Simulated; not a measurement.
**TaC: what the functional changes**

How much do pressure and electronic structure of TaC hang on the functional? The cell is held and solved under LDA, PBEsol, r²SCAN. Some runs scale the volume too.

Program: an electronic-structure code. Level of theory: DFT, scalar-relativistic, functionals as named in each step. These are calculated values, not measurements.

## 1. The system as given

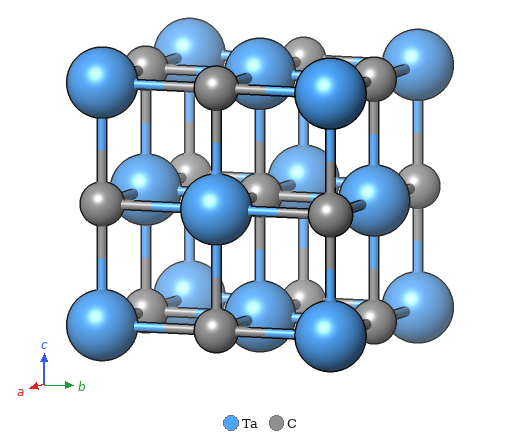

Start, viewed slightly off an axis; tantalum blue, carbon grey. Atoms on the faces are drawn again on the opposite ones. The cell drawn here is the conventional one.

Coordinates:

```xyz
2
Lattice="0.0000 2.2270 2.2270 2.2270 0.0000 2.2270 2.2270 2.2270 0.0000" Properties=species:S:1:pos:R:3 pbc="T T T"
Ta    0.0000    0.0000    0.0000
C     2.2270    2.2270    2.2270
```

Atoms are numbered in the order of the input: Ta1, C2.

## 2. LDA, LAPW

input.yaml

```yaml
crystal:
  lattice:
    - [0.0, 2.227, 2.227]
    - [2.227, 0.0, 2.227]
    - [2.227, 2.227, 0.0]
  atoms:
    - { symbol: Ta, position: [0.0, 0.0, 0.0] }
    - { symbol: C, position: [0.5, 0.5, 0.5] }
kpoints:
  mp_grid: { grid: [13, 13, 13] }
  band_path:
    path:
      - [0.0, 0.0, 0.0]
      - [0.5, 0.0, 0.5]
      - [0.625, 0.25, 0.625]
      - [0.375, 0.375, 0.75]
      - [0.0, 0.0, 0.0]
      - [0.5, 0.5, 0.5]
      - [0.5, 0.25, 0.75]
      - [0.5, 0.0, 0.5]
    npoints: 5
scf:
  occupations: { method: fermi_dirac, width: 0.08 }
hamiltonian:
  xc: lda
  pseudopotentials: { kind: all_electron, lapw: { basis_error: 0.00025 } }
output:
  forces: true
  stress: true
  eigenvalues: true
```

Launch:

```bash
dft run input.yaml --threads 1 --pin off --max-ram 2048MiB --backend cpu --events-out ev --progress --plain --runs-dir out
```

The log of the run, cut to the lines that bear on the results:

```text
LAPW: plane waves up to 10.050 Å⁻¹, error target 2.5e-4 eV per atom; small_component_spin mean_spin; C in spheres of 0.920 Å, 6 of its electrons in bands, Dirac shells []; Ta in spheres of 1.307 Å, 43 of its electrons in bands, Dirac shells []
[...]
Pseudopotentials: kind: all_electron
Pseudopotential: Ta, LAPW, valence charge 43, Koelling and Harmon's equation, gaussian nucleus
Pseudopotential: C, LAPW, valence charge 6, Koelling and Harmon's equation, gaussian nucleus
Functional definition: SPW92
[...]
Crystal: 2 atoms, lattice volume = 22.090 Å³
Basis set: ecut = 384.7801113234262 eV, 339 PW (Γ), exchange–correlation at level 2
Bands: 30, of which v1, the nominal top of the filled ones, is band 25 counted from 1 (24 counted from 0)
Symmetry: 48 space group operations
Space group: Fm-3m (ITA 225), of the structure as read, at distance tolerance 2.8e-5 Å
k-points: 84 of 2197
[...]
SCF iter   1: F=—  HF=-425352.050358 eV  |F-HF|=—  |Δ(HF+E_count)|=         —  Δρ=1.40e-1  dr2=5.57e0  ethr=1.14e-2  ⟨swp⟩=2.0  Hψ=15233  notcnv=0
[...]
the basis was enlarged: its passes take 253.2 KiB over the memory plan, 1 of 1 planned eigensolver slots
[...]
SCF iter  10: F=-425349.956451 eV  HF=-425349.956451 eV  |F-HF|=3.29e-8  |Δ(HF+E_count)|=   1.07e-7  Δρ=1.12e-5  dr2=3.05e-8  ethr=9.19e-10  ⟨swp⟩=2.4  Hψ=7554  notcnv=0
[...]
NSCF: frozen V_eff on 36 k-points
SCF converged after 10 iterations
Free energy (F): -425349.956451 eV
[...]
E sigma→0 (E₀):  -425349.951229 eV
Entropy (-TS):   -0.010443 eV (-5.221 meV/atom)
Fermi energy:    24.788892 eV
[...]
--- Forces (eV/Å), atoms counted from 1 ---
  atom   1  Ta     0.00000000    -0.00000000    -0.00000000
  atom   2  C      0.00000000    -0.00000000    -0.00000000
[...]
--- Stress (GPa, compression-positive) ---
       -9.377351       0.000000      -0.000000
        0.000000      -9.377351       0.000000
       -0.000000       0.000000      -9.377351
  P = ⅓ Tr σ = -9.3774 GPa (-93.774 kbar)
--- Band table (eV; the first three rows and the last of 84) ---
[...]
```

Run time: 32 s. Hardware: 1 thread of Arm Neoverse V2, shared host; peak memory 0.48 GiB.

Read from it: pressure -9.38 GPa; no gap.

## 3. LDA, PAW

input.yaml, as its differences from that of step 2:

```diff
@@ -25,3 +25,3 @@
   xc: lda
-  pseudopotentials: { kind: all_electron, lapw: { basis_error: 0.00025 } }
+  pseudopotentials: { kind: paw }
 output:
@@ -30 +30,6 @@
   eigenvalues: true
+  efg: { contact_densities: true }
+  write_density: true
+  write_potential: true
+  elf: true
+  volumetric_format: npy
```

Launch:

```bash
dft run input.yaml --threads 1 --pin off --max-ram 2048MiB --backend cpu --events-out ev --progress --plain --runs-dir out
```

The log of the run, cut to the lines that bear on the results:

```text
Ta: output.efg is read without spin–orbit coupling, which moves field gradients at and beside such atoms by some per cent and up to a factor of two; PAW files take it under magnetization.noncollinear and magnetization.spin_orbit
[...]
Pseudopotentials: kind: paw
Pseudopotential: Ta, paw, valence charge 13, recommended cutoff 420 eV (normal)
Pseudopotential: C, paw, valence charge 4, recommended cutoff 420 eV (normal)
[... 1 set-up line as earlier in the session ...]
[...]
Crystal: 2 atoms, lattice volume = 22.090 Å³
Basis set: ecut = 420 eV, 411 PW (Γ)
Bands: 13, of which v1, the nominal top of the filled ones, is band 9 counted from 1 (8 counted from 0)
[... 2 set-up lines as earlier in the session ...]
k-points: 84 of 2197
[...]
--- Forces (eV/Å), atoms counted from 1 ---
  atom   1  Ta    -0.00000000    -0.00000000    -0.00000000
  atom   2  C      0.00000000    -0.00000000     0.00000000
[...]
--- Stress (GPa, compression-positive) ---
       -9.217019      -0.000000       0.000000
       -0.000000      -9.217019      -0.000000
        0.000000       0.000000      -9.217019
  P = ⅓ Tr σ = -9.2170 GPa (-92.170 kbar)
--- PAW observables at the nuclei: V_zz in 10²¹ V/m², potentials from the cell's mean, atoms counted from 1 ---
  atom   1  Ta V_zz =    +0.000000   η = 0.0000   by run symmetry: forbidden
            electrostatic potential = -14500.566241 V   contact ρ = 8123650.316939 e/Å³
  atom   2  C  V_zz =    -0.000000   η = 0.0000   by run symmetry: forbidden
            electrostatic potential = -430.761879 V   contact ρ = 851.984052 e/Å³
--- Band table (eV; the first three rows and the last of 84) ---
  k-point 0: bands = ["-49.0171", "-15.2859", "-15.2859", "-15.2859", "5.0385", "18.3103", "18.3103", "18.3103", "19.2300", "19.2300", "19.2300", "20.3085", "20.3085"]
[...]
```

Wall time 3.7 s (1 thread of Arm Neoverse V2, shared host); peak memory 0.35 GiB.

Read from it: pressure -9.22 GPa; no gap.

## 4. LDA, LAPW, volume × 1.04

input.yaml

```yaml
crystal:
  lattice:
    - [0.0, 2.2563059923, 2.2563059923]
    - [2.2563059923, 0.0, 2.2563059923]
    - [2.2563059923, 2.2563059923, 0.0]
  atoms:
    - { symbol: Ta, position: [0.0, 0.0, 0.0] }
    - { symbol: C, position: [0.5, 0.5, 0.5] }
kpoints:
  mp_grid: { grid: [13, 13, 13] }
scf:
  occupations: { method: fermi_dirac, width: 0.08 }
hamiltonian:
  xc: lda
  pseudopotentials: { kind: all_electron, lapw: { basis_error: 0.00025 } }
output:
  forces: true
  stress: true
  eigenvalues: true
```

Launch:

```bash
dft run input.yaml --threads 1 --pin off --max-ram 2048MiB --backend cpu --events-out ev --progress --plain --runs-dir out
```

The log of the run, cut to the lines that bear on the results:

```text
LAPW: plane waves up to 9.905 Å⁻¹, error target 2.5e-4 eV per atom; small_component_spin mean_spin; C in spheres of 0.935 Å, 6 of its electrons in bands, Dirac shells []; Ta in spheres of 1.322 Å, 43 of its electrons in bands, Dirac shells []
[...]
[... 4 set-up lines as earlier in the session ...]
[...]
Crystal: 2 atoms, lattice volume = 22.973 Å³
Basis set: ecut = 373.79786892697194 eV, 339 PW (Γ), exchange–correlation at level 2
Bands: 30, of which v1, the nominal top of the filled ones, is band 25 counted from 1 (24 counted from 0)
[... 2 set-up lines as earlier in the session ...]
k-points: 84 of 2197
[...]
SCF iter   1: F=—  HF=-425351.946565 eV  |F-HF|=—  |Δ(HF+E_count)|=         —  Δρ=1.35e-1  dr2=5.56e0  ethr=1.13e-2  ⟨swp⟩=2.0  Hψ=15147  notcnv=0
[...]
the basis was enlarged: its passes take 253.2 KiB over the memory plan, 1 of 1 planned eigensolver slots
[...]
SCF iter  10: F=-425349.872189 eV  HF=-425349.872189 eV  |F-HF|=4.41e-8  |Δ(HF+E_count)|=   1.11e-7  Δρ=1.22e-5  dr2=3.97e-8  ethr=1.04e-9  ⟨swp⟩=2.2  Hψ=7556  notcnv=0
[...]
SCF converged after 10 iterations
Free energy (F): -425349.872189 eV
[...]
E sigma→0 (E₀):  -425349.866674 eV
Entropy (-TS):   -0.011029 eV (-5.515 meV/atom)
Fermi energy:    23.758268 eV
[...]
--- Forces (eV/Å), atoms counted from 1 ---
  atom   1  Ta    -0.00000000     0.00000000     0.00000000
  atom   2  C      0.00000000    -0.00000000     0.00000000
[...]
--- Stress (GPa, compression-positive) ---
      -20.770603       0.000000       0.000000
        0.000000     -20.770603       0.000000
        0.000000       0.000000     -20.770603
  P = ⅓ Tr σ = -20.7706 GPa (-207.706 kbar)
--- Band table (eV; the first three rows and the last of 84) ---
[...]
```

Wall time 29 s (1 thread of Arm Neoverse V2, shared host); peak memory 0.47 GiB.

This run gives: pressure -20.77 GPa; no gap.

## 5. LDA, PAW, volume × 1.04

input.yaml, as its differences from that of step 4:

```diff
@@ -14,3 +14,3 @@
   xc: lda
-  pseudopotentials: { kind: all_electron, lapw: { basis_error: 0.00025 } }
+  pseudopotentials: { kind: paw }
 output:
@@ -19 +19,6 @@
   eigenvalues: true
+  efg: { contact_densities: true }
+  write_density: true
+  write_potential: true
+  elf: true
+  volumetric_format: npy
```

Launch:

```bash
dft run input.yaml --threads 1 --pin off --max-ram 2048MiB --backend cpu --events-out ev --progress --plain --runs-dir out
```

The log of the run, cut to the lines that bear on the results:

```text
Ta: output.efg is read without spin–orbit coupling, which moves field gradients at and beside such atoms by some per cent and up to a factor of two; PAW files take it under magnetization.noncollinear and magnetization.spin_orbit
[...]
[... 4 set-up lines as earlier in the session ...]
[...]
Crystal: 2 atoms, lattice volume = 22.973 Å³
Basis set: ecut = 420 eV, 459 PW (Γ)
Bands: 13, of which v1, the nominal top of the filled ones, is band 9 counted from 1 (8 counted from 0)
[... 2 set-up lines as earlier in the session ...]
k-points: 84 of 2197
[...]
  atom   1  Ta    -0.00000000     0.00000000    -0.00000000
  atom   2  C      0.00000000    -0.00000000     0.00000000
[...]
--- Stress (GPa, compression-positive) ---
      -20.734123       0.000000       0.000000
       -0.000000     -20.734123      -0.000000
       -0.000000       0.000000     -20.734123
  P = ⅓ Tr σ = -20.7341 GPa (-207.341 kbar)
--- PAW observables at the nuclei: V_zz in 10²¹ V/m², potentials from the cell's mean, atoms counted from 1 ---
  atom   1  Ta V_zz =    +0.000000   η = 0.0000   by run symmetry: forbidden
            electrostatic potential = -14499.286327 V   contact ρ = 8123643.687631 e/Å³
  atom   2  C  V_zz =    -0.000000   η = 0.0000   by run symmetry: forbidden
            electrostatic potential = -429.593441 V   contact ρ = 851.973947 e/Å³
--- Band table (eV; the first three rows and the last of 84) ---
  k-point 0: bands = ["-49.9580", "-16.2297", "-16.2297", "-16.2297", "4.4749", "17.5446", "17.5446", "17.5446", "18.4174", "18.4174", "18.4174", "19.4289", "19.4289", "25.0737", "28.7391", "42.1368", "42.1368"]
[...]
```

It took 3.9 s on 1 thread of Arm Neoverse V2, shared host; peak memory 0.36 GiB.

In short: pressure -20.73 GPa; no gap.

## 6. PBEsol, LAPW

input.yaml

```yaml
crystal:
  lattice:
    - [0.0, 2.227, 2.227]
    - [2.227, 0.0, 2.227]
    - [2.227, 2.227, 0.0]
  atoms:
    - { symbol: Ta, position: [0.0, 0.0, 0.0] }
    - { symbol: C, position: [0.5, 0.5, 0.5] }
kpoints:
  mp_grid: { grid: [13, 13, 13] }
  band_path:
    path:
      - [0.0, 0.0, 0.0]
      - [0.5, 0.0, 0.5]
      - [0.625, 0.25, 0.625]
      - [0.375, 0.375, 0.75]
      - [0.0, 0.0, 0.0]
      - [0.5, 0.5, 0.5]
      - [0.5, 0.25, 0.75]
      - [0.5, 0.0, 0.5]
    npoints: 5
scf:
  occupations: { method: fermi_dirac, width: 0.08 }
hamiltonian:
  xc: pbesol
  pseudopotentials: { kind: all_electron, lapw: { basis_error: 0.00025 } }
output:
  forces: true
  stress: true
  eigenvalues: true
```

Launch:

```bash
dft run input.yaml --threads 1 --pin off --max-ram 2048MiB --backend cpu --events-out ev --progress --plain --runs-dir out
```

The log of the run, cut to the lines that bear on the results:

```text
LAPW: plane waves up to 10.041 Å⁻¹, error target 2.5e-4 eV per atom; small_component_spin mean_spin; C in spheres of 0.919 Å, 6 of its electrons in bands, Dirac shells []; Ta in spheres of 1.308 Å, 43 of its electrons in bands, Dirac shells []
[...]
[... 3 set-up lines as earlier in the session ...]
Functional definition: PBEsol
[...]
Crystal: 2 atoms, lattice volume = 22.090 Å³
Basis set: ecut = 384.11064822395184 eV, 339 PW (Γ), exchange–correlation at level 2
Bands: 30, of which v1, the nominal top of the filled ones, is band 25 counted from 1 (24 counted from 0)
[... 2 set-up lines as earlier in the session ...]
k-points: 84 of 2197
[...]
the basis was enlarged: its passes take 436.0 KiB over the memory plan, 1 of 1 planned eigensolver slots
[...]
SCF iter  10: F=-425477.353074 eV  HF=-425477.353074 eV  |F-HF|=2.32e-8  |Δ(HF+E_count)|=   1.11e-7  Δρ=9.86e-6  dr2=2.34e-8  ethr=7.36e-10  ⟨swp⟩=2.6  Hψ=7555  notcnv=0
[...]
NSCF: frozen V_eff on 36 k-points
SCF converged after 10 iterations
Free energy (F): -425477.353074 eV
[...]
E sigma→0 (E₀):  -425477.347985 eV
Entropy (-TS):   -0.010178 eV (-5.089 meV/atom)
Fermi energy:    25.000458 eV
[...]
--- Forces (eV/Å), atoms counted from 1 ---
  atom   1  Ta     0.00000000    -0.00000000    -0.00000000
  atom   2  C      0.00000000    -0.00000000     0.00000000
[...]
--- Stress (GPa, compression-positive) ---
       -3.380379       0.000000       0.000000
        0.000000      -3.380379       0.000000
        0.000000       0.000000      -3.380379
  P = ⅓ Tr σ = -3.3804 GPa (-33.804 kbar)
--- Band table (eV; the first three rows and the last of 84) ---
[...]
```

Wall time 33 s (1 thread of Arm Neoverse V2, shared host); peak memory 0.48 GiB.

Result: pressure -3.38 GPa; no gap.

## 7. PBEsol, PAW

input.yaml, as its differences from that of step 6:

```diff
@@ -25,3 +25,3 @@
   xc: pbesol
-  pseudopotentials: { kind: all_electron, lapw: { basis_error: 0.00025 } }
+  pseudopotentials: { kind: paw }
 output:
@@ -30 +30,6 @@
   eigenvalues: true
+  efg: { contact_densities: true }
+  write_density: true
+  write_potential: true
+  elf: true
+  volumetric_format: npy
```

Launch:

```bash
dft run input.yaml --threads 1 --pin off --max-ram 2048MiB --backend cpu --events-out ev --progress --plain --runs-dir out
```

The log of the run, cut to the lines that bear on the results:

```text
Ta: output.efg is read without spin–orbit coupling, which moves field gradients at and beside such atoms by some per cent and up to a factor of two; PAW files take it under magnetization.noncollinear and magnetization.spin_orbit
[...]
[... 4 set-up lines as earlier in the session ...]
[...]
Crystal: 2 atoms, lattice volume = 22.090 Å³
Basis set: ecut = 420 eV, 411 PW (Γ), exchange–correlation on 48×48×48 points (8 copies of the dense FFT grid, shifted against one another)
Bands: 13, of which v1, the nominal top of the filled ones, is band 9 counted from 1 (8 counted from 0)
[... 2 set-up lines as earlier in the session ...]
k-points: 84 of 2197
[...]
--- Forces (eV/Å), atoms counted from 1 ---
  atom   1  Ta    -0.00000000     0.00000000     0.00000000
  atom   2  C      0.00000000    -0.00000000    -0.00000000
[...]
--- Stress (GPa, compression-positive) ---
       -3.241063       0.000000       0.000000
        0.000000      -3.241063      -0.000000
        0.000000      -0.000000      -3.241063
  P = ⅓ Tr σ = -3.2411 GPa (-32.411 kbar)
--- PAW observables at the nuclei: V_zz in 10²¹ V/m², potentials from the cell's mean, atoms counted from 1 ---
  atom   1  Ta V_zz =    +0.000000   η = 0.0000   by run symmetry: forbidden
            electrostatic potential = -14500.452952 V   contact ρ = 8144138.959951 e/Å³
  atom   2  C  V_zz =    +0.000000   η = 0.0000   by run symmetry: forbidden
            electrostatic potential = -430.498921 V   contact ρ = 861.322006 e/Å³
--- Band table (eV; the first three rows and the last of 84) ---
  k-point 0: bands = ["-48.8004", "-15.0731", "-15.0731", "-15.0731", "5.1095", "18.5233", "18.5233", "18.5233", "19.4287", "19.4287", "19.4287", "20.5277", "20.5277"]
[...]
```

Run time: 4.4 s. Hardware: 1 thread of Arm Neoverse V2, shared host; peak memory 0.36 GiB.

This run gives: pressure -3.24 GPa; no gap.

## 8. PBEsol, LAPW, volume × 1.04

input.yaml

```yaml
crystal:
  lattice:
    - [0.0, 2.2563059923, 2.2563059923]
    - [2.2563059923, 0.0, 2.2563059923]
    - [2.2563059923, 2.2563059923, 0.0]
  atoms:
    - { symbol: Ta, position: [0.0, 0.0, 0.0] }
    - { symbol: C, position: [0.5, 0.5, 0.5] }
kpoints:
  mp_grid: { grid: [13, 13, 13] }
scf:
  occupations: { method: fermi_dirac, width: 0.08 }
hamiltonian:
  xc: pbesol
  pseudopotentials: { kind: all_electron, lapw: { basis_error: 0.00025 } }
output:
  forces: true
  stress: true
  eigenvalues: true
```

Launch:

```bash
dft run input.yaml --threads 1 --pin off --max-ram 2048MiB --backend cpu --events-out ev --progress --plain --runs-dir out
```

The log of the run, cut to the lines that bear on the results:

```text
LAPW: plane waves up to 9.897 Å⁻¹, error target 2.5e-4 eV per atom; small_component_spin mean_spin; C in spheres of 0.934 Å, 6 of its electrons in bands, Dirac shells []; Ta in spheres of 1.323 Å, 43 of its electrons in bands, Dirac shells []
[...]
[... 4 set-up lines as earlier in the session ...]
[...]
Crystal: 2 atoms, lattice volume = 22.973 Å³
Basis set: ecut = 373.17514591283566 eV, 339 PW (Γ), exchange–correlation at level 2
Bands: 30, of which v1, the nominal top of the filled ones, is band 25 counted from 1 (24 counted from 0)
[... 2 set-up lines as earlier in the session ...]
k-points: 84 of 2197
[...]
SCF iter   1: F=—  HF=-425479.253529 eV  |F-HF|=—  |Δ(HF+E_count)|=         —  Δρ=1.31e-1  dr2=5.22e0  ethr=1.06e-2  ⟨swp⟩=2.0  Hψ=15201  notcnv=0
[...]
the basis was enlarged: its passes take 536.3 KiB over the memory plan, 1 of 1 planned eigensolver slots
[...]
SCF iter  10: F=-425477.300728 eV  HF=-425477.300728 eV  |F-HF|=2.39e-8  |Δ(HF+E_count)|=   1.09e-7  Δρ=9.93e-6  dr2=2.48e-8  ethr=9.33e-10  ⟨swp⟩=2.3  Hψ=7560  notcnv=0
[...]
SCF converged after 10 iterations
Free energy (F): -425477.300728 eV
[...]
E sigma→0 (E₀):  -425477.295349 eV
Entropy (-TS):   -0.010757 eV (-5.379 meV/atom)
Fermi energy:    23.970365 eV
[...]
--- Forces (eV/Å), atoms counted from 1 ---
  atom   1  Ta    -0.00000000    -0.00000000     0.00000000
  atom   2  C      0.00000000    -0.00000000     0.00000000
[...]
--- Stress (GPa, compression-positive) ---
      -15.188734      -0.000000       0.000000
       -0.000000     -15.188734       0.000000
        0.000000       0.000000     -15.188734
  P = ⅓ Tr σ = -15.1887 GPa (-151.887 kbar)
--- Band table (eV; the first three rows and the last of 84) ---
[...]
```

Wall time 31 s (1 thread of Arm Neoverse V2, shared host); peak memory 0.48 GiB.

This run gives: pressure -15.19 GPa; no gap.

## 9. PBEsol, PAW, volume × 1.04

input.yaml, as its differences from that of step 8:

```diff
@@ -14,3 +14,3 @@
   xc: pbesol
-  pseudopotentials: { kind: all_electron, lapw: { basis_error: 0.00025 } }
+  pseudopotentials: { kind: paw }
 output:
@@ -19 +19,2 @@
   eigenvalues: true
+  efg: { contact_densities: true }
```

Launch:

```bash
dft run input.yaml --threads 1 --pin off --max-ram 2048MiB --backend cpu --events-out ev --progress --plain --runs-dir out
```

The log of the run, cut to the lines that bear on the results:

```text
Ta: output.efg is read without spin–orbit coupling, which moves field gradients at and beside such atoms by some per cent and up to a factor of two; PAW files take it under magnetization.noncollinear and magnetization.spin_orbit
[...]
[... 4 set-up lines as earlier in the session ...]
[...]
Crystal: 2 atoms, lattice volume = 22.973 Å³
Basis set: ecut = 420 eV, 459 PW (Γ), exchange–correlation on 48×48×48 points (8 copies of the dense FFT grid, shifted against one another)
Bands: 13, of which v1, the nominal top of the filled ones, is band 9 counted from 1 (8 counted from 0)
[... 2 set-up lines as earlier in the session ...]
k-points: 84 of 2197
[...]
  atom   1  Ta    -0.00000000     0.00000000    -0.00000000
  atom   2  C      0.00000000    -0.00000000    -0.00000000
[...]
--- Stress (GPa, compression-positive) ---
      -15.175976      -0.000000       0.000000
        0.000000     -15.175976       0.000000
        0.000000       0.000000     -15.175976
  P = ⅓ Tr σ = -15.1760 GPa (-151.760 kbar)
--- PAW observables at the nuclei: V_zz in 10²¹ V/m², potentials from the cell's mean, atoms counted from 1 ---
  atom   1  Ta V_zz =    -0.000000   η = 0.0000   by run symmetry: forbidden
            electrostatic potential = -14499.170895 V   contact ρ = 8144132.103838 e/Å³
  atom   2  C  V_zz =    +0.000000   η = 0.0000   by run symmetry: forbidden
            electrostatic potential = -429.331240 V   contact ρ = 861.307167 e/Å³
--- Band table (eV; the first three rows and the last of 84) ---
  k-point 0: bands = ["-49.7455", "-16.0208", "-16.0208", "-16.0208", "4.5466", "17.7581", "17.7581", "17.7581", "18.6155", "18.6155", "18.6155", "19.6484", "19.6484", "25.1652", "28.8057", "42.2201", "42.2201"]
[...]
```

It took 4.2 s on 1 thread of Arm Neoverse V2, shared host; peak memory 0.35 GiB.

Read from it: pressure -15.18 GPa; no gap.

(Part 1 of 2 ends here.)
